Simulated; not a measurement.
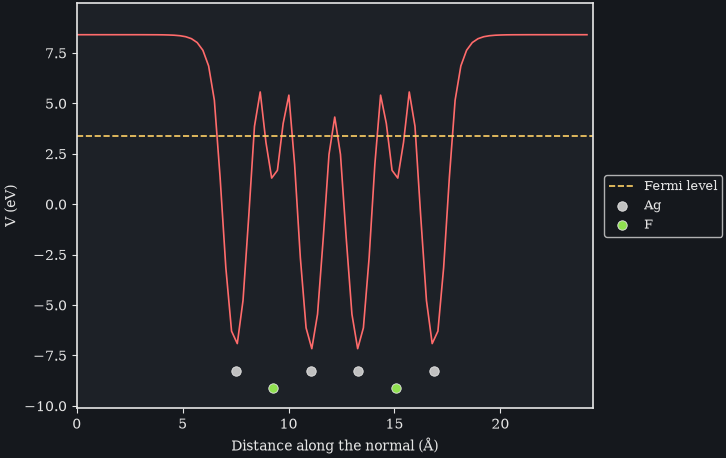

Describe the figure.

Plane-averaged electrostatic potential energy of an electron across the slab; circles at the bottom mark the heights of the atoms. System: a (001) slab cut from Ag₂F (P-3m1), unrelaxed, ended by Ag planes, 6 atoms in the cell. DFT PBE, scalar-relativistic, plane waves, PAW, no spin polarisation, 12×12×1 k mesh, 420 eV cutoff, Gaussian smearing of 0.1 eV.

The work function is 5.04 eV, the same on both faces. The two vacuum levels agree, so the slab has no net dipole along its normal. The outermost atoms are 9.4 Å apart, which leaves 15.0 Å of vacuum in a cell 24.4 Å high.

The PBE single point behind this (6 atoms in its input) took 13 s of wall time on one thread (processor not recorded). The program was a development build.
